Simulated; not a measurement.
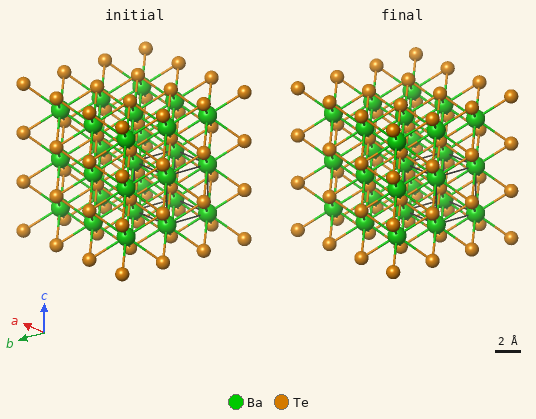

The structure of a crystal of BaTe (set up in Pm-3m) before (left) and after (right) a relaxation, at one scale.

Style: ball-and-stick. Shown: the cell of the calculation, repeated 2 × 2 × 2 with one cell outlined, from a free direction.

All numbers below come from DFT LDA, scalar-relativistic, plane waves, PAW.

Input file:
```yaml
crystal:
  lattice:
    - [4.262466, 0.0, 0.0]
    - [0.0, 4.262466, 0.0]
    - [0.0, 0.0, 4.262466]
  atoms:
    - { symbol: Ba, position: [0.0, 0.0, 0.0] }
    - { symbol: Te, position: [0.5, 0.5, 0.5] }
basis:
  ecutwfc: 420
kpoints:
  mp_grid: { grid: [6, 6, 6] }
hamiltonian:
  xc: lda
scf:
  occupations: { method: gaussian, width: 0.02 }
output:
  forces: true
  stress: true
  eigenvalues: true
relax:
  adjacent_minimum: "off"
  f_tol: 0.005
  max_steps: 80
  cell: { stress_tol: 0.05 }
```

### Summarise the run.

The atoms keep their places relative to the cell (all moves are under 0.005 Å). Cell: a = b = c 4.262 → 4.117 Å (−3.4 %). Volume −9.9 %. Near-neighbour distances that change, for instance: Ba1–Te2 3.691 → 3.565 Å. The space group stays Pm-3m (No. 221). The energy falls by 43.6 meV per atom in 3 accepted moves (4 points after the start). All forces vanish by symmetry, so only the cell relaxes. Pressure: −3.31 GPa at the start and 0.00 GPa at the end. The SCF was repeated once at an unchanged geometry on a basis and grid sized afresh for the cell, which shifted the energy by 0.3 meV per atom at most. The run took roughly 11 core-seconds on a shared host.
